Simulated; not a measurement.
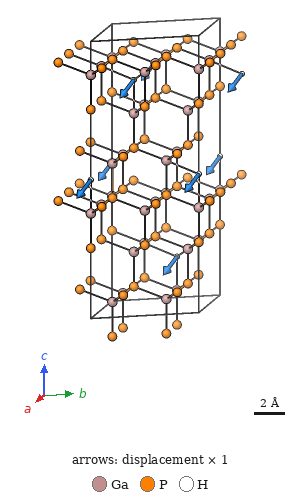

This is a relaxation of a defect cell of composition Ga8P8H. The starting structure is drawn; blue arrows show the displacements, at their true length.

A ball-and-stick model of the larger cell on standard axes (3 times the calculation's cell) (origin shifted), seen slightly off an axis.

Case: H interstitial, charge +0, atoms relaxed.

Theory: DFT PBE, scalar-relativistic, plane waves, PAW.

Input file:
```yaml
crystal:
  lattice:
    - [0.0, 5.5051169748, -5.5051169748]
    - [5.5051169748, 5.5051169748, 0.0]
    - [5.5051169748, 0.0, -5.5051169748]
  atoms:
    - { symbol: Ga, position: [0.5, 0.5, 0.0] }
    - { symbol: Ga, position: [0.5, 0.0, 0.0] }
    - { symbol: Ga, position: [1.0, 0.5, 0.0] }
    - { symbol: Ga, position: [1.0, 0.0, 0.0] }
    - { symbol: Ga, position: [0.5, 0.5, 0.5] }
    - { symbol: Ga, position: [0.5, 0.0, 0.5] }
    - { symbol: Ga, position: [1.0, 0.5, 0.5] }
    - { symbol: Ga, position: [1.0, 0.0, 0.5] }
    - { symbol: P, position: [0.375, 0.375, 0.375] }
    - { symbol: P, position: [0.375, 0.875, 0.375] }
    - { symbol: P, position: [0.875, 0.375, 0.375] }
    - { symbol: P, position: [0.875, 0.875, 0.375] }
    - { symbol: P, position: [0.375, 0.375, 0.875] }
    - { symbol: P, position: [0.375, 0.875, 0.875] }
    - { symbol: P, position: [0.875, 0.375, 0.875] }
    - { symbol: P, position: [0.875, 0.875, 0.875] }
    - { symbol: H, position: [0.6368144425, 0.1218874721, 0.6213901368], spin: 1.0 }
basis:
  ecutwfc: 420
  xc_grid: 2
kpoints:
  mp_grid: { grid: [2, 2, 2], shift: [0.0, 0.0, 0.0] }
hamiltonian:
  xc: pbe
scf:
  occupations: { method: gaussian, width: 0.02 }
output:
  forces: true
  stress: false
  eigenvalues: true
  populations: true
  write_density: true
  write_potential: true
  elf: true
  volumetric_format: npy
magnetization:
  spin_polarized: true
relax:
  adjacent_minimum: "off"
  f_tol: 0.02
  max_steps: 60
```

Launched with:
```bash
dft run input.yaml --threads 4 --pin off --max-ram 10240MiB --backend cpu --events-out ev --progress --plain --runs-dir out
```

### Which element moves most?

Hydrogen: up to 1.86 Å, against 0.27 Å for gallium.

### What did the optimiser do to the structure, and how much energy did it gain?

After 29 accepted moves (30 points after the start) the energy has fallen by 0.452 eV per cell of the calculation. Largest force component: 0.15 eV/Å at the start, 0.0014 eV/Å at the end. The line search rejected the trial step at point 9 of the run, counted from 0. The forces were under the threshold at step 2 (counted from 0), but the run went on from there. The largest move is that of H17, 1.86 Å along [2 −2 −1]. Largest moves by element: H 1.86 Å, Ga 0.27 Å, P 0.23 Å. The cell doesn't change. Among the contacts that change: P16–H17 2.708 → 1.810 Å, P11–H17 2.705 → 1.816 Å, Ga5–H17 2.405 → 2.856 Å, Ga2–H17 2.408 → 2.853 Å. Among the angles between lasting bonds that change: P11–Ga8–P16 109.5° → 92.7°, P11–Ga3–P16 109.5° → 120.1°, P13–Ga3–P15 109.5° → 101.7°. The program noted that the starting moments weren't kept. The run may lie on a higher electronic state than the lowest, so the end point isn't shown to be the ground-state structure. Cost: 8.5 min on 4 threads of Arm Neoverse V1 (shared host), peak memory 1.8 GiB.

Limits of the set-up: the k-point mesh may be coarse for a cell with partly filled bands; the periodic images lie only 7.8 Å apart, so the values are limited by the cell's size.
